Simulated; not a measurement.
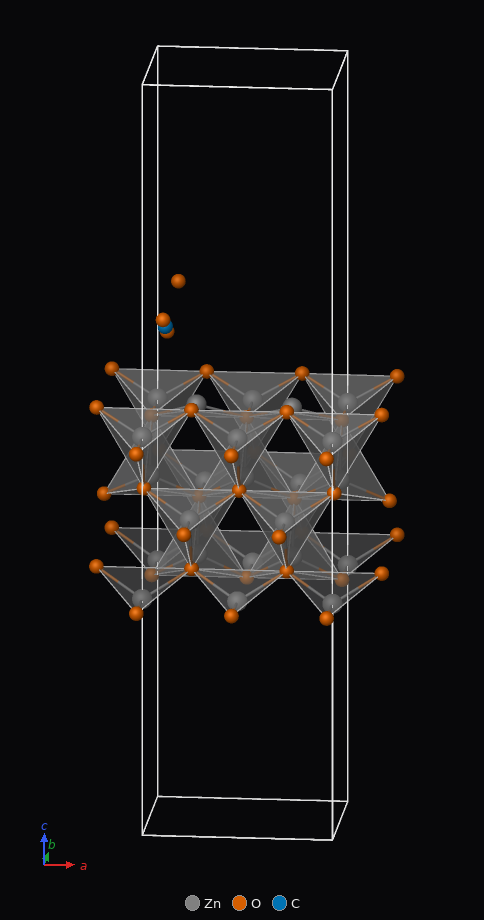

The figure gives a polyhedral picture of the atoms, viewed from the side at a slight tilt. Thin lines show the simulation cell, with boundary atoms drawn in all their periodic places. Some atoms of the next cells are drawn as well.

Zn₁₂CO₁₄, a = 6.56 Å, b = 5.29 Å, c = 26.60 Å, α = 90.00°, β = 90.00°, γ = 90.00°.

Run with DFT PBE, scalar-relativistic, plane waves, PAW and these settings: a basis cut at 420 eV, k-points on a 3×3×1 grid, Gaussian smearing of 0.05 eV, no spin polarisation.

Is it conducting or gapped at this level?

Answer. A semiconductor at this level, with a gap of 0.72 eV on the k-mesh (the true edges may lie between mesh points, so the gap can be somewhat smaller).

Origin of the cell: a structure based on an entry of the Crystallography Open Database, from which, or from its relaxed cell, a slab was cut and an adsorbate added. The atoms were relaxed in a fixed cell with DFT PBE, scalar-relativistic, plane waves, PAW, but for twelve held in place.

Some atoms or directions were held in place while the rest relaxed, and force components of up to 1.4 eV/Å remain.

Run time: a run of the PBE relaxation behind this (27 atoms in its input) needed 6.1 min on 4 threads of Arm Neoverse V2, with a peak memory of 2.8 GiB. The command was `dft run input.yaml --threads 4 --pin off --max-ram 10240MiB --backend cpu --events-out ev --progress --plain --runs-dir out`. The host was shared with other jobs. The program was a development build.
